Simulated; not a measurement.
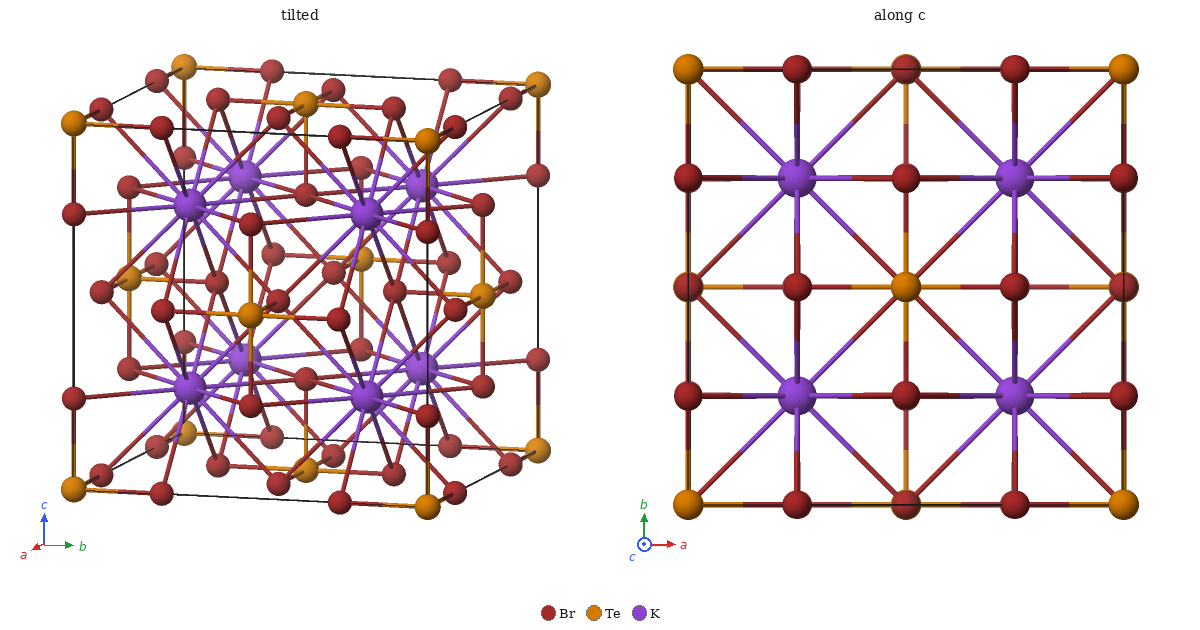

The crystal in a ball-and-stick representation, seen slightly off an axis and along the c axis. The conventional unit cell is drawn as a box. Cell: a = 10.82 Å, b = 10.82 Å, c = 10.82 Å, α = 90.00°, β = 90.00°, γ = 90.00°.

The geometry is that of a structure as deposited in the Crystallography Open Database, scaled to 101.2 % of the listed volume, without relaxation. The program was used for an electronic-structure calculation on it.

Q: Explain the picture.

A: It has the composition K₂TeBr₆. The atoms follow space group Fm-3m (No. 225); the Bravais lattice is face-centred cubic. The cell holds 36 atoms (8 K, 4 Te, 24 Br), Z = 4. The neighbours of Br are four K and one Te in a distorted square pyramidal arrangement (about 3.8 Å to K, 2.7 Å to Te). About every Te there are six Br in an octahedral arrangement at about 2.7 Å. K is coordinated by twelve Br in a cuboctahedral arrangement at about 3.8 Å. With all bonds counted the structure is a three-dimensional framework. Leaving out the bonds to K, what remains is separate TeBr6 groups.

Calculation details: DFT, PAW plane waves, r2SCAN; plane-wave cutoff 500 eV, k-points about 0.25 Å⁻¹ apart, Gaussian smearing of 0.022 eV, no spin polarisation.

Q: What does the calculation say: metal or gapped?

A: A semiconductor at this level, with a gap of 2.20 eV on the k-mesh.

Q: What are the atomic charges by Bader's partition?

A: K +0.90 e; Te +1.45 e; Br -0.54 e.

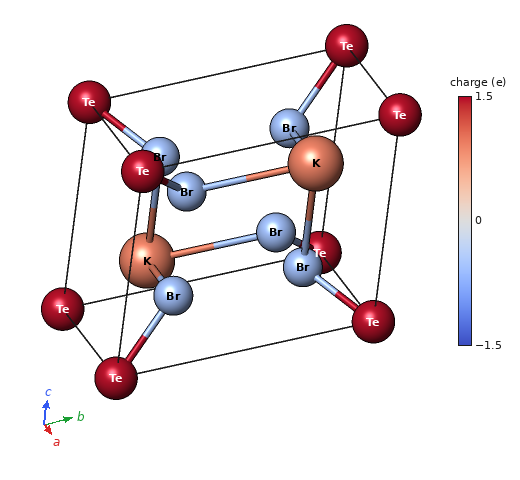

The atoms coloured by those charges. The run's cell of 9 atoms is drawn, so axes and origin can differ from the first picture.

Q: Does the calculation find this structure at rest?

A: No. The largest force is 0.26 eV/Å, on Br. The pressure is 0.3 GPa, so the cell would expand.

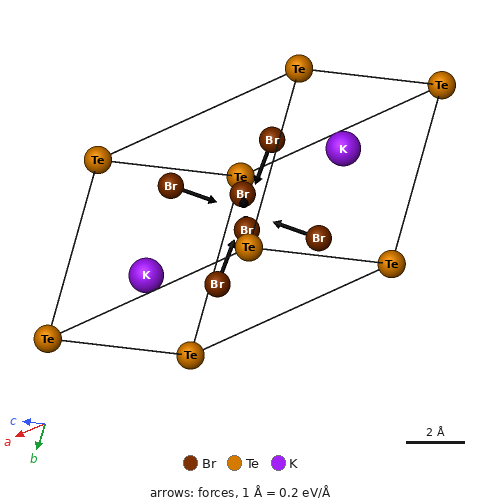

The forces as arrows. The run's cell of 9 atoms is drawn, so axes and origin can differ from the first picture.

Timing: the run behind this (9 atoms in its input) took 65 s of wall time on one thread (processor not recorded). The program was a development build.
